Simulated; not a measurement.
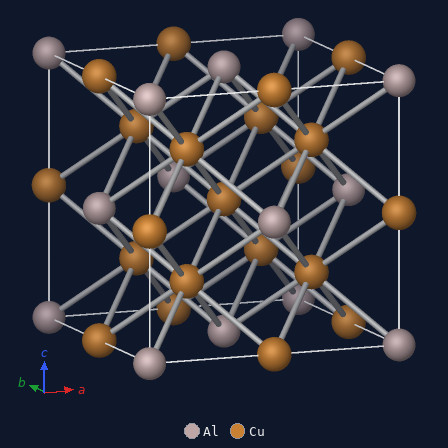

System: AlCu₃, space group Fm-3m (No. 225). The picture shows the conventional cell.

Starting cell:
```cif
data_structure
_symmetry_space_group_name_H-M 'P 1'
_symmetry_Int_Tables_number 1
_cell_length_a 4.0843
_cell_length_b 4.0843
_cell_length_c 4.0843
_cell_angle_alpha 60.000
_cell_angle_beta 60.000
_cell_angle_gamma 60.000
_cell_volume 48.18
loop_
_atom_site_label
_atom_site_type_symbol
_atom_site_fract_x
_atom_site_fract_y
_atom_site_fract_z
_atom_site_occupancy
Al1 Al 0.00000 0.00000 0.00000 1
Cu1 Cu 0.50000 0.50000 0.50000 1
Cu2 Cu 0.25000 0.25000 0.25000 1
Cu3 Cu 0.75000 0.75000 0.75000 1
```

Computed with an electronic-structure code: volume and cell lengths of one structure relaxed by several density functionals; plane waves with PAW datasets, Γ-centred k mesh. All runs: no spin polarisation.

| setting | value |
| --- | --- |
| occupations | Gaussian |
| smearing width | 0.1 eV |

The space group named is that of the starting cell.

Describe the result: the volume by functional. The cases: PBE+D3(BJ); PBE; LDA.

LDA gives 11.570 Å³/atom, PBE+D3(BJ) 11.910 Å³/atom and PBE 12.541 Å³/atom.

```csv
functional,volume (Å³/atom)
PBE+D3(BJ),11.910
PBE,12.541
LDA,11.570
```

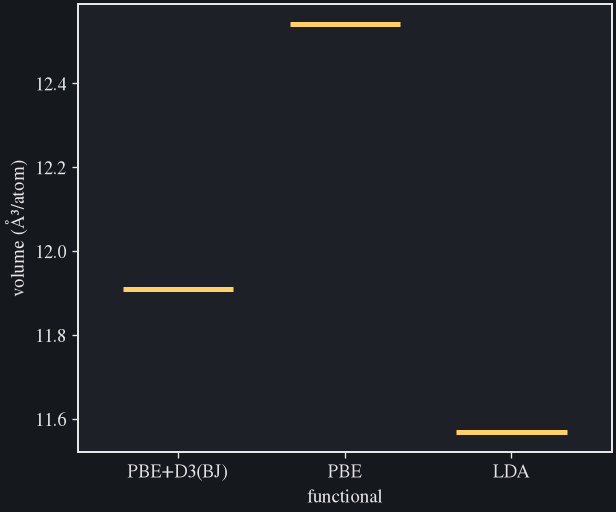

Wall-clock times with 4 atoms in the input, where recorded: PBE cell relaxation, 19 s on one thread of Intel Xeon 6975P-C (Granite Rapids); PBE+D3(BJ) cell relaxation, 39 s on one thread of Intel Xeon at 2.7 GHz; LDA cell relaxation, 50 s on one thread of Intel Xeon at 2.7 GHz. This isn't a like-for-like benchmark. The hosts were shared, so the times are rough. The program was a development build.
